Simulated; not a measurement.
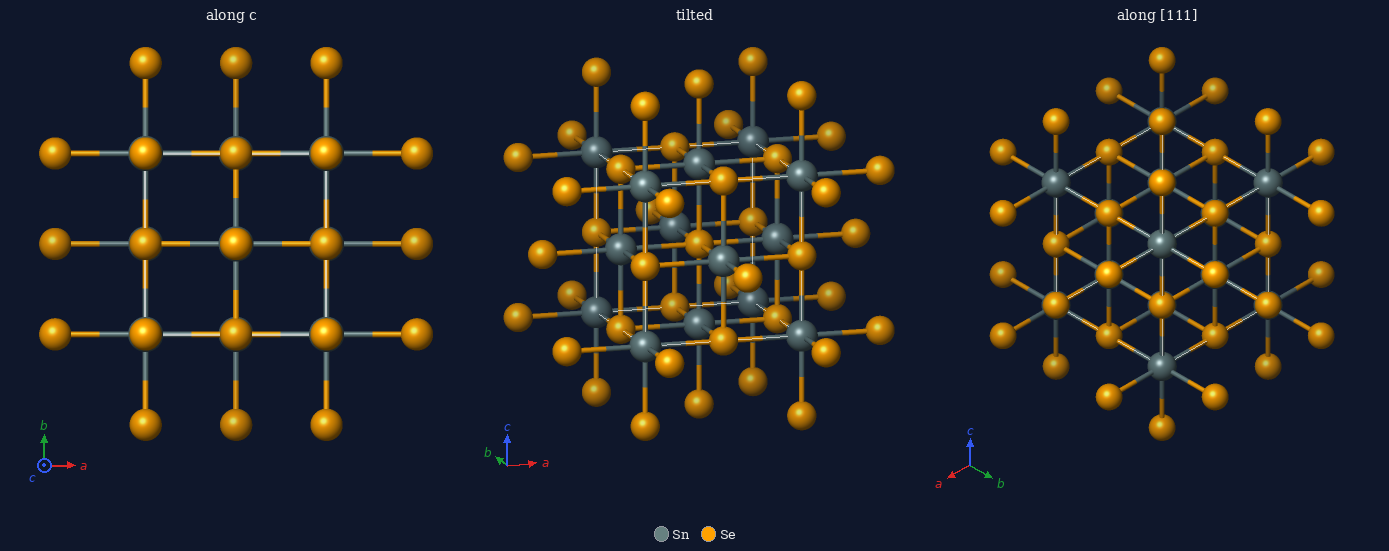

The image is a ball-and-stick drawing of a crystal, viewed along the c axis, slightly off an axis and along [111]. Atoms at the boundary of the conventional unit cell (the box) are drawn once for each face, edge or corner they touch. Some neighbours outside the box are added.

The composition is SnSe.

Identify the structure type.

Rock salt (NaCl type).

Describe the environment of the Se atoms.

Six Sn in an octahedral arrangement.

In how many dimensions do the bonds extend?

The bonds build a three-dimensional framework.

Its origin is a structure as deposited in the Crystallography Open Database. Atoms and cell were optimised with DFT PBEsol, scalar-relativistic, plane waves, PAW.

Cost: a run of the PBEsol cell relaxation behind this (2 atoms in its input) needed 12 s on one thread of Intel Xeon at 2.5 GHz (Skylake/Cascade Lake), with a peak memory of 0.37 GiB. The host was shared, and the program was a development build.
